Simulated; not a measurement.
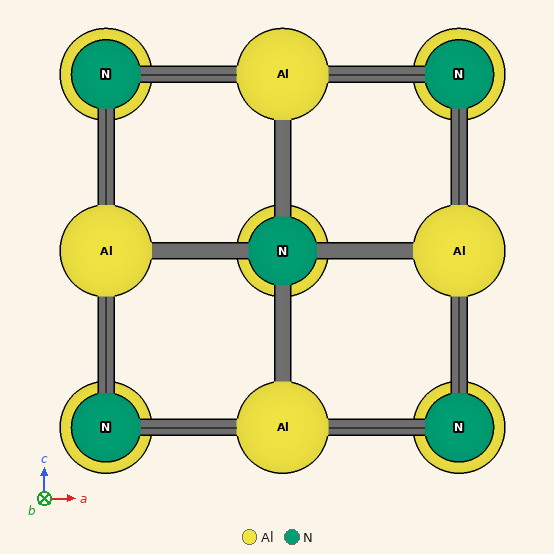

We look at a ball-and-stick model of the crystal along the b axis. The edges of the conventional unit cell are marked.

Lattice: a = 4.045 Å, b = 4.045 Å, c = 4.045 Å, α = 90.00°, β = 90.00°, γ = 90.00°.

A stick is drawn for Al–N up to 2.50 Å (cut-off distances).

The composition is AlN.

**Identify the Bravais lattice.**

Face-centred cubic.

**How many neighbours does Al have, and of what kind?**

Six N in an octahedral arrangement at about 2.0 Å.

**What kind of network do the bonds form?**

The bonds build a three-dimensional framework.

Starting structure: a structure listed in the Materials Project. Earlier steps of the study may have refined or changed the cell and positions. It was run through an electronic-structure code as a DFT input.

Cost: the PBEsol single point behind this (12 atoms in its input) took 2.6 s of wall time on 2 threads of Arm Neoverse V2, with a peak memory of 0.36 GiB. The host was shared, and the program was a development build.
